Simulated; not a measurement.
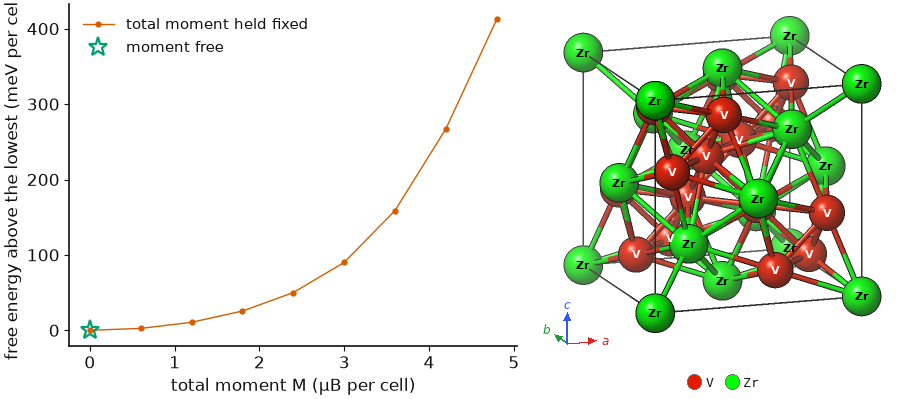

Beside the plot: the structure in its conventional cell.

Fixed-spin-moment scan.
The run: ZrV₂ (Fd-3m, 6 atoms in the cell), by DFT, PBEsol, PAW, plane waves, scalar-relativistic; cutoff 420 eV, 6×6×6 k-mesh, Fermi–Dirac smearing of 0.1 eV, collinear spins.

What does the curve say about the magnetic state?

Answer. Among the held moments the energy is lowest at M = 0 μB. The best free run ends at M = 0.0 μB, at or below every held value. Antiparallel orders weren't tried, and these are the states found from these starts; lower ones may exist.

Run times: 11 timed runs behind this (inputs of 6 atoms) needed 3.1 to 14 s of wall time each (median 7.9 s), on 2 threads (processor not recorded). The program was a development build.
